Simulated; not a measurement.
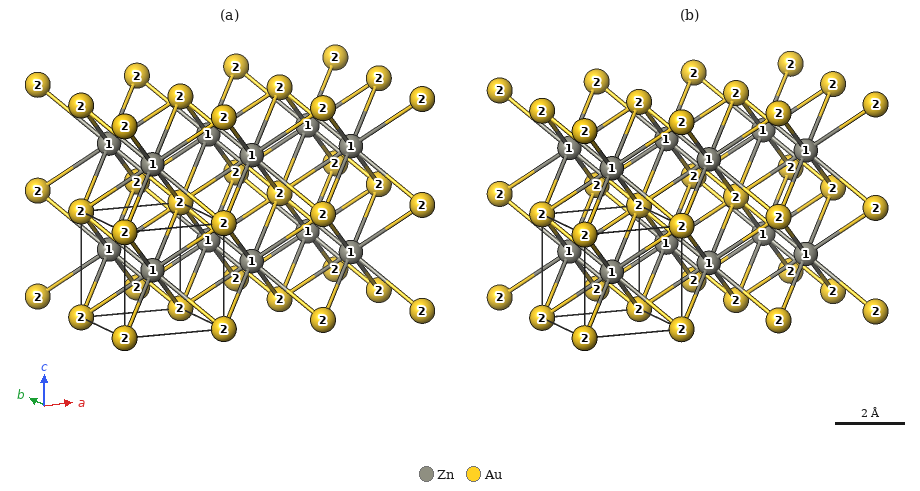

Left: a symmetric starting cell of ZnAu. Right: the same structure after one change, at the same scale. A ball-and-stick model of the cell of the calculation, repeated 3 × 2 × 2 with one cell outlined, seen slightly off an axis.

The calculation used an electronic-structure code, DFT PBE, scalar-relativistic, plane waves, PAW. (plane-wave cutoff 420 eV; k-point mesh 14 × 14 × 14; occupations gaussian; smearing width 0.1 eV; no spin polarisation)

What distinguishes the right structure from the left one?

All lengths are scaled by −2.3 % (volume −6.6 %), the atoms keeping their fractional coordinates. No relaxation follows. The starting cell wasn't computed here and needn't be at equilibrium, so the pressure needn't be due to the change alone.

How do the computed properties respond?

Some distances before and after: Au–Zn 2.725 → 2.664 Å. The space group stays Pm-3m (No. 221). The pressure is 16.5 GPa (not all of it need come from the change, since the unchanged cell can be under pressure at this level too). All forces vanish by symmetry.

Cost: the PBE single point behind this (2 atoms in its input) took 3.3 s of wall time on one thread (processor not recorded). The program was a development build.
